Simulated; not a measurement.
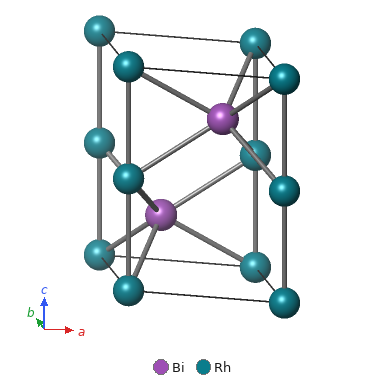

System: BiRh, space group P6_3/mmc (No. 194). The picture shows the conventional cell.

Structure:
```
CELL_PARAMETERS angstrom
4.09400 0.00000 0.00000
-2.04700 3.54550 0.00000
0.00000 0.00000 5.66300
ATOMIC_POSITIONS crystal
Bi 0.33333 0.66667 0.25000
Bi 0.66667 0.33333 0.75000
Rh 0.00000 0.00000 0.00000
Rh 0.00000 0.00000 0.50000
```

One of the inputs:
```
crystal:
  lattice:
    - [4.1211142434, 0.0, 0.0]
    - [-2.0605571216, 3.5689896266, 0.0]
    - [0.0, 0.0, 5.7005044042]
  atoms:
    - { symbol: Bi, position: [0.3333333333, 0.6666666667, 0.25] }
    - { symbol: Bi, position: [0.6666666667, 0.3333333333, 0.75] }
    - { symbol: Rh, position: [0.0, 0.0, 0.0] }
    - { symbol: Rh, position: [0.0, 0.0, 0.5] }
kpoints:
  mp_grid: { grid: [12, 12, 7] }
scf:
  occupations: { method: fermi_dirac, width: 0.03 }
hamiltonian:
  xc: lda
  pseudopotentials: { kind: paw }
output:
  forces: true
  stress: true
  eigenvalues: true
  efg: { contact_densities: true }
  write_density: true
  write_potential: true
  elf: true
  volumetric_format: npy
```

Command:
```bash
dft run input.yaml --threads 1 --pin off --max-ram 4096MiB --backend cpu --events-out ev --progress --plain --runs-dir out
```

How it was computed, with an electronic-structure code: periodic Kohn-Sham DFT of a crystal at fixed atoms, scaled to the stated factor times the given cell; pressure positive in compression. Level: LDA, no spin-orbit coupling.

method frozen-core PAW; relativity scalar; k mesh 12×12×7; occupations Fermi–Dirac; smearing width 0.03 eV; wave cutoff 420 eV; PAW set soft_2.

V(given) is 20.55 Å³/atom.

What does the calculation give for the pressure and largest field gradient Vzz against V/V(given)? The V/V(given) takes the values 0.96, 0.99, 1.02, 1.06.

The pressure falls from 3.1 GPa at V/V(given) 0.96 to −9.1 GPa at 1.06, and changes sign near 0.98. The largest field gradient Vzz falls from 19.726 1e21 V/m² at V/V(given) 0.96 to 16.529 1e21 V/m² at 1.06.

```csv
V/V(given),pressure (GPa),largest field gradient Vzz (1e21 V/m²)
0.96,3.1,19.726
0.99,-1.4,18.725
1.02,-5.1,17.807
1.06,-9.1,16.529
```

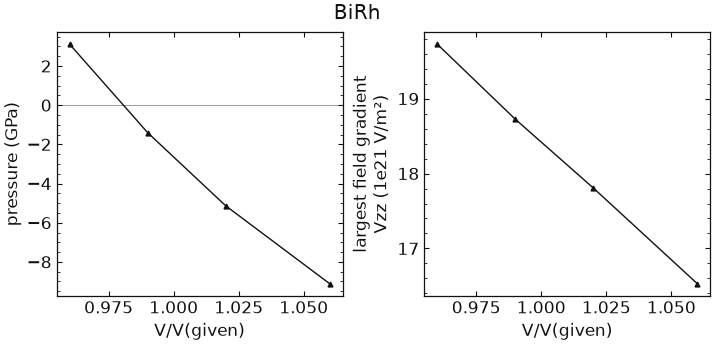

Keep in mind: PAW files made with PBE; field gradient without spin-orbit coupling on heavy atoms; no gap: field gradients move with the k mesh; no spin-orbit coupling on heavy atoms; the atomic fractions, and in a volume scan the shape, are frozen while scaling, which makes layered, chain and framework solids too stiff.

Run times: 4 timed runs behind this (inputs of 4 atoms) took 6.1 to 8 s of wall time each, on one thread of Intel Xeon 6975P-C (Granite Rapids). The hosts were shared, so the times are rough. The program was a development build.
